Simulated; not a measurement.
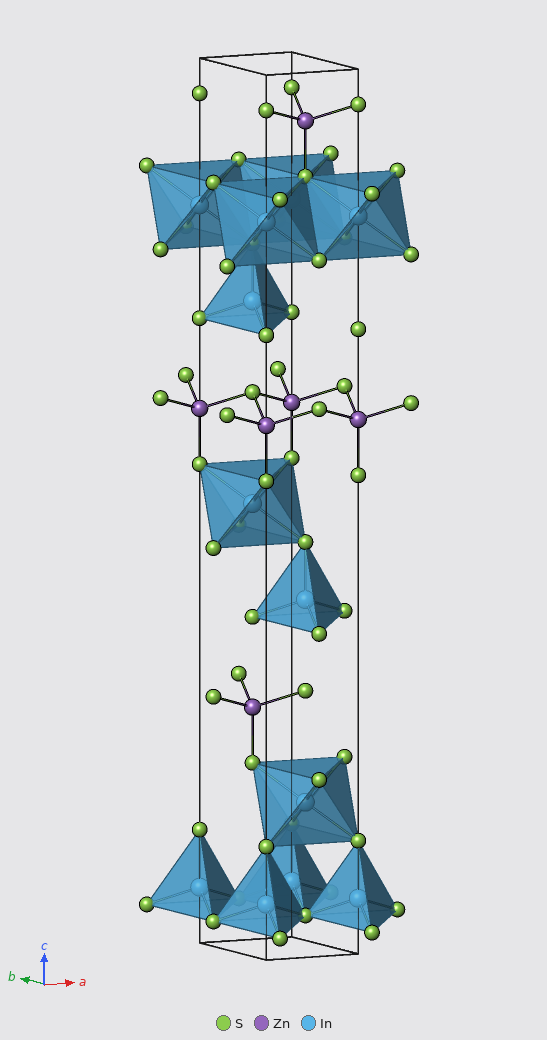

Polyhedral representation of a periodic structure, projected from a general direction. The wireframe shows the conventional unit cell. A few atoms beyond the faces are included.

Sticks mark In–S up to 3.19 Å, S–Zn up to 2.95 Å (cut-off distances).

The composition is ZnIn2S4.

**Give the coordination environment of Zn.**

Four S in a tetrahedral arrangement.

**Does the bonding give isolated units, chains, sheets or a framework?**

The contacts within bonding distance build ZnIn2S4 layers parallel to (001).

The structure is a structure as deposited in the Crystallography Open Database, scaled to 98.2 % of the listed volume; no relaxation was done. It was the input of a calculation with the program.

At this level of theory the cell isn't at rest (compressed, at 5 GPa and forces up to 1.5 eV/Å), so its distances can differ from those at equilibrium, the more so the softer the solid.

Time and hardware: the run behind this (7 atoms in its input) needed 2.1 min on one thread (processor not recorded). The program was a development build.
